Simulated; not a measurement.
MoS$_{2}$: band-structure calculation (part 1 of 2)

System: MoS$_{2}$ (3 atoms in the cell).
Method: DFT r2SCAN, scalar-relativistic, plane waves, PAW, spin-polarised.

The structure derives from a Materials Project entry. Figures and captions count atoms from 1; the log counts them from 0 in places.

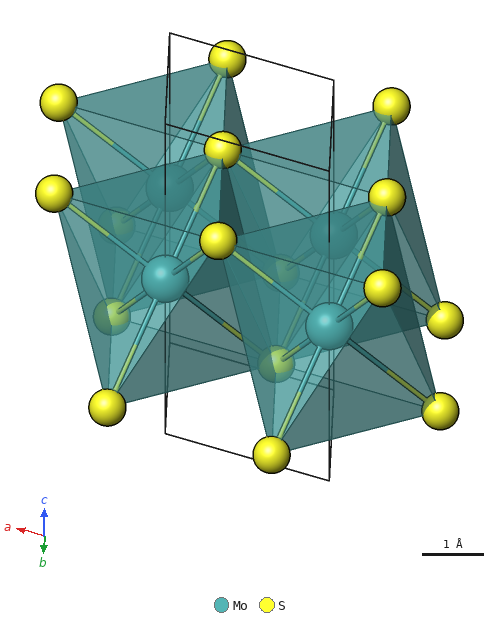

The structure (polyhedral view of the cell of the calculation, seen at an oblique angle; polyhedra are completed across the faces of the cell).

## Key numbers

- outcome: converged
- space group (tolerance 0.01 Å): P-3m1 (164)
- electrons treated: 26
- free energy: −6781.2047 eV
- Fermi energy: 12.007 eV
- gap on the k-point mesh: none (metallic)
- net moment of the cell: 0.00 μB
- integrated absolute moment: 0.00 μB
- pressure: 3.52 GPa
- largest force (length of the vector): 0.300 eV/Å
- hardware: 1 thread of Intel Xeon (Granite Rapids), 192 GiB of memory available, shared host
- wall time: 2 min
- peak memory: 1.2 GiB

## Notes

The electronic state found may not be the lowest one. Warnings of the run: starting moments were lost or changed; no lower state was ruled out.

## Input
```yaml
crystal:
  lattice:
    - [3.1747657158, 0.0, 0.0]
    - [-1.5873828579, 2.7494277609, 0.0]
    - [0.0, 0.0, 5.8065784942]
  atoms:
    - { symbol: Mo, position: [0.0, 0.0, 0.5], spin: 1.0 }
    - { symbol: S, position: [0.3333333333, 0.6666666667, 0.2290831857] }
    - { symbol: S, position: [0.6666666667, 0.3333333333, 0.7709168143] }
basis:
  ecutwfc: 500
kpoints:
  mp_grid: { grid: [18, 18, 8] }
  band_path:
    path:
      - [[0.0, 0.0, 0.0], [0.5, 0.0, 0.0], [0.33333333, 0.33333333, 0.0], [0.0, 0.0, 0.0], [0.0, 0.0, 0.5], [0.5, 0.0, 0.5], [0.33333333, 0.33333333, 0.5], [0.0, 0.0, 0.5]]
      - [[0.5, 0.0, 0.5], [0.5, 0.0, 0.0]]
      - [[0.33333333, 0.33333333, 0.5], [0.33333333, 0.33333333, 0.0]]
    npoints: 14
hamiltonian:
  xc: r2scan
scf:
  occupations: { method: gaussian, width: 0.1 }
  n_extra_bands: 7
output:
  forces: true
  stress: true
  eigenvalues: true
  populations: true
  dos: { projected: true, de: 0.02, nscf_kmesh: { grid: [27, 27, 12] } }
  bader: true
  write_density: true
  write_potential: true
  elf: true
  volumetric_format: npy
magnetization:
  spin_polarized: true
```

Launch command:
```bash
dft run input.yaml --threads 1 --pin off --max-ram 2560MiB --backend cpu --events-out ev --progress --plain --runs-dir out
```

## Output
```
scf.n_extra_bands = 7 over 13 filled bands (N_el = 26.0): the run solves 20 bands
Engine: dft, x86_64-unknown-linux-gnu
Pseudopotentials: kind: paw
Pseudopotential: Mo, paw, valence charge 14, recommended cutoff 500 eV (meta_gga), Mo.paw
Pseudopotential: S, paw, valence charge 6, recommended cutoff 500 eV (meta_gga), S.paw
Functional definition: r2SCAN
  parameter k0 = 0.174
  parameter k1 = 0.065
  parameter a1 = 4.9479
  exchange = r2scan_x(k0 = k0, k1 = k1, a1 = a1)
  correlation = r2scan_c
Crystal: 3 atoms, lattice volume = 50.684 Å³
Basis set: ecut = 500 eV, 1275 PW (Γ), exchange–correlation on 96×96×180 points (64 copies of the dense FFT grid, shifted against one another)
Bands: 20, of which v1, the nominal top of the filled ones, is band 13 counted from 1 (12 counted from 0)
Symmetry: 12 space group operations
Space group: P-3m1 (ITA 164), of the structure as read, at distance tolerance 3.7e-5 Å
Magnetic group: BNS 164.85 (UNI 1315), of the structure as read, at distance tolerance 3.7e-5 Å
k-points: 266 of 2592
Non-local potential: Mo, projectors of the file, l = 0: 3, l = 1: 2, l = 2: 2, l = 3: 1
Non-local potential: S, projectors of the file, l = 0: 2, l = 1: 2, l = 2: 2
PAW form: soft (Blöchl's): semilocal exchange-correlation on the pseudo side does not see the compensation charge
PAW frozen core: Mo, regenerated for the run's functional (the file was generated under x = pbe(κ = 0.804, μ = 0.2195149727645171), c = pbe(β = 0.06672455060314922))
PAW frozen core: S, regenerated for the run's functional (the file was generated under x = pbe(κ = 0.804, μ = 0.2195149727645171), c = pbe(β = 0.06672455060314922))
PAW one-centre angular grid: Mo, 590 points (default); XC on 160 Gauss nodes
PAW one-centre angular grid: S, 302 points (default); XC on 160 Gauss nodes
Initial density: superposition of atomic densities (chi_scale 0.1, normalization cell)
Starting moments: Σ|m| = 1 μB on 1 of 3 sites
Initial wavefunctions: pseudopotential atomic-orbital guess
Functional: x = r2scan, c = r2scan; τ floored in thin density (d = 2e-4 eV/Å³)
SCF iter   1: F=—  HF=-6782.028688 eV  |F-HF|=—  |Δ(HF+E_count)|=         —  Δρ=4.54e-2 (↑4.54e-2 ↓3.39e-2)  dr2=4.53e0  dr2_τ=6.51e-2  dr2_m=4.64e-2  M=0.456 μB ∫|m|=0.594 μB  β_m=0.55  ethr=3.10e-3  ⟨swp⟩=5.8  Hψ=57673  notcnv=0  defer=7
Mixer restart at iter 1: flushing history
preconditioner: auto → Kerker (q_TF=auto, 2.441 Å⁻¹)  [metal: Δε(μ)=0.009 eV  Ē_g=11.344 eV  σ=0.100 eV  W_gap=0.05  n_scr=10 (ndim 8)  ℏωp=22.1 eV  f_vac=0.000  D(μ)=1.66/eV (n_scr^D=10)]
spin=Collinear: Kerker preconditioning applied to the charge; magnetization (m = ρ↑ − ρ↓) channel mixes plain (no charge-response kernel on spin).
SCF iter   2: F=—  HF=-6781.513393 eV  |F-HF|=—  |Δ(HF+E_count)|=   5.15e-1  Δρ=3.00e-2 (↑3.00e-2 ↓2.33e-2)  dr2=1.91e0  dr2_τ=8.89e-3  dr2_m=1.74e-2  M=0.353 μB ∫|m|=0.527 μB  β_m=1.00  ethr=3.10e-3  ⟨swp⟩=2.9  Hψ=23474  notcnv=0  defer=1133  κ⁻¹=1.0e0(r=1)
SCF iter   3: F=—  HF=-6781.057743 eV  |F-HF|=—  |Δ(HF+E_count)|=   4.56e-1  Δρ=8.33e-3 (↑8.33e-3 ↓8.08e-3)  dr2=8.87e-2  dr2_τ=2.67e-3  dr2_m=8.54e-4  M=0.173 μB ∫|m|=0.367 μB  β_m=1.00  ethr=3.10e-3  ⟨swp⟩=2.6  Hψ=20050  notcnv=0  defer=1133  κ⁻¹=3.6e-2(r=2)
SCF iter   4: F=—  HF=-6781.177505 eV  |F-HF|=—  |Δ(HF+E_count)|=         —  Δρ=8.45e-3 (↑7.91e-3 ↓8.45e-3)  dr2=7.05e-2  dr2_τ=2.68e-3  dr2_m=1.37e-2  M=0.022 μB ∫|m|=0.105 μB  β_m=0.34  ethr=3.41e-4  ⟨swp⟩=1.2  Hψ=14702  notcnv=0  defer=1066
Mixer restart at iter 4: flushing history
SCF iter   5: F=—  HF=-6781.191099 eV  |F-HF|=—  |Δ(HF+E_count)|=   1.36e-2  Δρ=6.65e-3 (↑5.75e-3 ↓6.65e-3)  dr2=5.58e-2  dr2_τ=4.94e-4  dr2_m=7.39e-3  M=0.014 μB ∫|m|=0.084 μB  β_m=0.30  ethr=2.71e-4  ⟨swp⟩=1.0  Hψ=10640  notcnv=0  defer=1068  κ⁻¹=1.0e0(r=1)
SCF iter   6: F=—  HF=-6781.207108 eV  |F-HF|=—  |Δ(HF+E_count)|=   1.60e-2  Δρ=2.54e-3 (↑1.76e-3 ↓2.54e-3)  dr2=2.70e-2  dr2_τ=3.28e-5  dr2_m=4.09e-4  M=0.003 μB ∫|m|=0.033 μB  β_m=0.30  ethr=2.15e-4  ⟨swp⟩=1.5  Hψ=11276  notcnv=0  defer=1160  κ⁻¹=7.2e-2(r=2)
SCF iter   7: F=—  HF=-6781.202185 eV  |F-HF|=—  |Δ(HF+E_count)|=   4.92e-3  Δρ=1.41e-3 (↑1.41e-3 ↓1.30e-3)  dr2=6.45e-3  dr2_τ=7.18e-5  dr2_m=2.69e-4  M=-0.002 μB ∫|m|=0.004 μB  β_m=0.32  ethr=1.04e-4  ⟨swp⟩=2.1  Hψ=14522  notcnv=0  defer=1160  κ⁻¹=3.1e-2(r=3)
SCF iter   8: F=—  HF=-6781.203275 eV  |F-HF|=—  |Δ(HF+E_count)|=   1.09e-3  Δρ=8.65e-4 (↑7.08e-4 ↓8.65e-4)  dr2=1.77e-3  dr2_τ=1.04e-5  dr2_m=2.47e-5  M=-0.000 μB ∫|m|=0.002 μB  β_m=0.30  ethr=2.48e-5  ⟨swp⟩=1.0  Hψ=11221  notcnv=0  defer=1156  κ⁻¹=3.2e-3(r=4)
SCF iter   9: F=—  HF=-6781.204679 eV  |F-HF|=—  |Δ(HF+E_count)|=   1.40e-3  Δρ=3.78e-4 (↑2.95e-4 ↓3.78e-4)  dr2=3.16e-4  dr2_τ=6.34e-6  dr2_m=2.33e-6  M=-0.001 μB ∫|m|=0.002 μB  β_m=0.87  ethr=6.80e-6  ⟨swp⟩=2.2  Hψ=15983  notcnv=0  defer=1150  κ⁻¹=8.0e-4(r=5)
SCF iter  10: F=—  HF=-6781.204694 eV  |F-HF|=—  |Δ(HF+E_count)|=   1.49e-5  Δρ=1.93e-4 (↑1.87e-4 ↓1.93e-4)  dr2=5.68e-5  dr2_τ=7.76e-7  dr2_m=4.37e-7  M=-0.000 μB ∫|m|=0.001 μB  β_m=0.30  ethr=1.21e-6  ⟨swp⟩=2.2  Hψ=15772  notcnv=0  defer=1150  κ⁻¹=2.3e-4(r=6)
SCF iter  11: F=—  HF=-6781.204690 eV  |F-HF|=—  |Δ(HF+E_count)|=   4.66e-6  Δρ=1.13e-4 (↑1.13e-4 ↓1.01e-4)  dr2=3.35e-5  dr2_τ=9.50e-7  dr2_m=5.21e-7  M=0.001 μB ∫|m|=0.002 μB  β_m=1.00  ethr=2.19e-7  ⟨swp⟩=2.3  Hψ=16958  notcnv=0  defer=1150  κ⁻¹=6.1e-5(r=7)
SCF iter  12: F=—  HF=-6781.204707 eV  |F-HF|=—  |Δ(HF+E_count)|=   1.70e-5  Δρ=4.06e-5 (↑3.98e-5 ↓4.06e-5)  dr2=1.50e-6  dr2_τ=4.90e-8  dr2_m=3.31e-7  M=0.001 μB ∫|m|=0.001 μB  β_m=0.36  ethr=1.29e-7  ⟨swp⟩=2.5  Hψ=16406  notcnv=0  defer=1150  κ⁻¹=1.4e-5(r=8)
SCF iter  13: F=—  HF=-6781.204708 eV  |F-HF|=—  |Δ(HF+E_count)|=   1.29e-6  Δρ=3.10e-5 (↑3.10e-5 ↓2.58e-5)  dr2=7.69e-7  dr2_τ=1.39e-8  dr2_m=1.60e-7  M=0.000 μB ∫|m|=0.000 μB  β_m=0.30  ethr=5.78e-9  ⟨swp⟩=2.7  Hψ=16654  notcnv=0  defer=1150  κ⁻¹=3.7e-6(r=8)
SCF iter  14: F=—  HF=-6781.204708 eV  |F-HF|=—  |Δ(HF+E_count)|=   2.63e-7  Δρ=1.52e-5 (↑1.44e-5 ↓1.52e-5)  dr2=3.10e-7  dr2_τ=2.78e-8  dr2_m=6.39e-8  M=-0.000 μB ∫|m|=0.000 μB  β_m=1.00  ethr=2.96e-9  ⟨swp⟩=2.2  Hψ=16450  notcnv=0  defer=1150  κ⁻¹=2.6e-6(r=8)
SCF iter  15: F=—  HF=-6781.204708 eV  |F-HF|=—  |Δ(HF+E_count)|=   1.76e-8  Δρ=5.23e-6 (↑4.12e-6 ↓5.23e-6)  dr2=2.00e-8  dr2_τ=1.14e-9  dr2_m=4.33e-9  M=-0.000 μB ∫|m|=0.000 μB  β_m=0.46  ethr=1.19e-9  ⟨swp⟩=2.4  Hψ=17402  notcnv=0  defer=1150  κ⁻¹=5.3e-6(r=8)
SCF iter  16: F=—  HF=-6781.204708 eV  |F-HF|=—  |Δ(HF+E_count)|=   4.17e-9  Δρ=3.67e-6 (↑3.17e-6 ↓3.67e-6)  dr2=8.72e-9  dr2_τ=2.10e-10  dr2_m=2.57e-9  M=-0.000 μB ∫|m|=0.000 μB  β_m=1.00  ethr=7.70e-11  ⟨swp⟩=2.1  Hψ=17403  notcnv=0  defer=1150  κ⁻¹=9.8e-7(r=8)
SCF iter  17: F=—  HF=-6781.204708 eV  |F-HF|=—  |Δ(HF+E_count)|=   1.16e-8  Δρ=1.21e-6 (↑1.03e-6 ↓1.21e-6)  dr2=1.30e-9  dr2_τ=1.07e-10  dr2_m=2.59e-10  M=0.000 μB ∫|m|=0.000 μB  β_m=0.63  ethr=3.35e-11  ⟨swp⟩=2.0  Hψ=17594  notcnv=0  defer=1150  κ⁻¹=1.4e-6(r=8)
SCF iter  18: F=—  HF=-6781.204708 eV  |F-HF|=—  |Δ(HF+E_count)|=   2.81e-9  Δρ=1.16e-6 (↑8.00e-7 ↓1.16e-6)  dr2=1.41e-9  dr2_τ=3.65e-11  dr2_m=2.36e-10  M=0.000 μB ∫|m|=0.000 μB  β_m=0.49  ethr=5.01e-12  ⟨swp⟩=11.0  Hψ=68488  notcnv=0  κ⁻¹=1.1e-6(r=8)
SCF iter  19: F=-6781.204708 eV  HF=-6781.204708 eV  |F-HF|=8.73e-11  |Δ(HF+E_count)|=  7.32e-10  Δρ=3.31e-7 (↑3.31e-7 ↓2.75e-7)  dr2=8.00e-11  dr2_τ=1.57e-12  dr2_m=1.75e-11  M=0.000 μB ∫|m|=0.000 μB  ethr=5.01e-12  ⟨swp⟩=6.5  Hψ=45570  notcnv=0
SCF 1 converged in 19 iterations: F = -6781.204708 eV  dr2 = 8.00e-11
  greatest PAW one-centre occupation: 0.996 electrons in one spin orbital (limit 2), on the Mo atom at site 0 (counted from 0), in its partial waves of l = 0
```

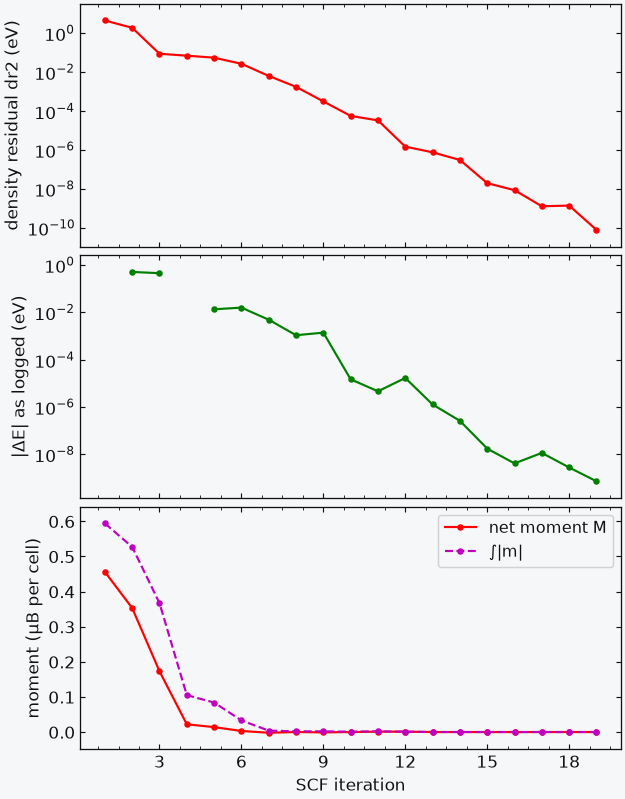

Convergence of the self-consistent field: density residual dr2, size of the energy change and magnetic moment against the SCF iteration. The residual falls almost steadily, with no more than small rises. The net moment goes from 0.5 to 0.0 μB per cell, and ∫|m| falls to zero.
